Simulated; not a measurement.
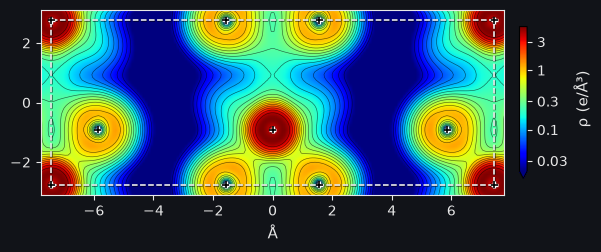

The valence pseudo-density on a plane through atoms (crosses mark nuclei in the plane).

Theory: DFT PBE, scalar-relativistic, plane waves, PAW.

Candidates:
A. Cd₁₅Te₁₆Au (cell charge −1, with a compensating background) (cell with a defect), a = 11.46 Å, b = 11.46 Å, c = 11.46 Å, α = 109.47°, β = 109.47°, γ = 109.47°. 
B. WS₂, a = 3.19 Å, b = 3.19 Å, c = 14.87 Å, α = 90.00°, β = 90.00°, γ = 120.00°. Space group P6₃/mmc; a structure from a database of computed crystals, not necessarily the ambient phase.
C. NaCd₁₅Te₁₆ (cell with a defect), a = 11.46 Å, b = 11.46 Å, c = 11.46 Å, α = 109.47°, β = 109.47°, γ = 109.47°. Spin-polarised.

Which system is this?

Candidate B: WS₂ on the (110) plane of the conventional cell, which holds W and S. W–S (2.42 Å): ρ at the midpoint is about 0.62 e/Å³.

Cost: 3 timed runs behind this (inputs of 6 to 32 atoms) needed 12 s to 20 min of wall time each, on 4 threads of AMD EPYC (Zen 3) or Intel Xeon at 2.7 GHz. The hosts were shared, so the times are rough. The program was a development build.
